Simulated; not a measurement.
**MoN₂: density, localisation and related maps**

```xyz
6
Lattice="4.3331 0.0000 0.0000 0.0000 4.3331 0.0000 0.0000 0.0000 2.7519" Properties=species:S:1:pos:R:3 pbc="T T T"
Mo    2.1665    2.1665    0.0000
Mo    0.0000    0.0000    0.0000
N     3.8473    1.6808    1.4384
N     0.4857    2.6523    1.4384
N     1.6808    0.4857    1.4384
N     2.6523    3.8473    1.4384
```

Space group P4bm; a structure from a database of computed crystals, not necessarily the ambient phase; changed on purpose from its base cell (all N atoms moved +0.062 Å, as atom 3 along Cartesian [0 0 1]); computed without spin polarisation.

Theory: DFT PBE, scalar-relativistic, plane waves, PAW.

The density is the valence pseudo-density of a PAW calculation; it isn't the true density close to the nuclei.

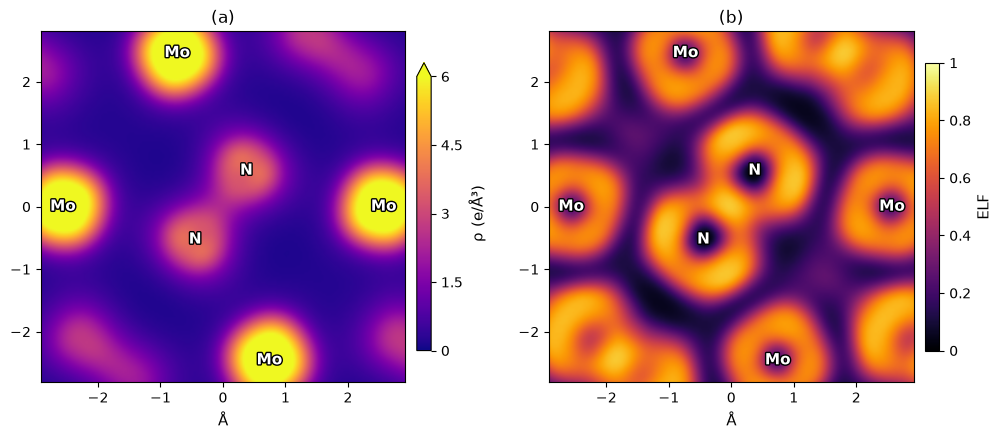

Figure 1. (a) valence electron density; (b) electron localisation function on the (111) plane of the conventional cell.

**What does the map show?**

- The section cuts through Mo and N sites.
- Atoms just off the plane (N, 0.4 Å away) can leave unmarked features too.
- N–N (1.37 Å): ρ at the midpoint is about 2.4 e/Å³; the ELF peaks at about 0.90 between the atoms.
- Mo–N (2.19 Å): ρ at the midpoint is about 0.61 e/Å³; the ELF peaks at about 0.85 in the valence shell of N, 0.7 Å from its nucleus, and is about 0.25 at the midpoint.
- Mo–N (2.26 Å): ρ at the midpoint is about 0.51 e/Å³; the ELF peaks at about 0.85 in the valence shell of N, 0.7 Å from its nucleus, and is about 0.20 at the midpoint.
- Between the atoms the lowest density in this plane is 0.16 e/Å³.
- The features right at Mo lie inside the PAW spheres, where the map follows smoothed inner orbitals and isn't to be read closely.

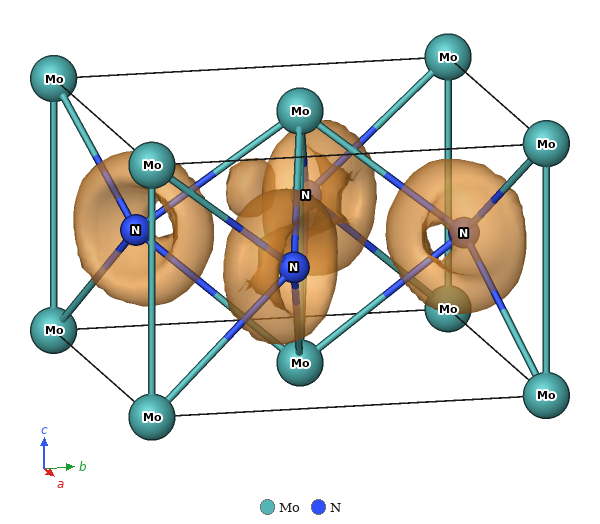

Figure 2. Isosurface of the electron localisation function at 0.75 (orange), seen slightly off an axis. Core shells and regions of very low density are left out. Sticks mark near contacts.

**Describe the localisation domains.**

The surface consists of two regions between bonded N–N atoms and four regions wrapped around N (the valence shell of each), counted in one cell of 6 atoms. Regions shared between cells count once.

**Does the calculation make it a metal, or give it a gap?**

It has no gap at the Fermi level in this calculation; for some compounds with open d or f shells that is a failure of the functional, or of the magnetic order tried, and not a property.

The PBE single point behind this (6 atoms in its input) took 23 s (wall time) on one thread of Intel Xeon 6975P-C (Granite Rapids), with a peak memory of 0.65 GiB. The command was `dft run input.yaml --threads 1 --pin off --max-ram 2560MiB --backend cpu --events-out ev --progress --plain --runs-dir out`. The host was shared, so the time is rough. The program was a development build.
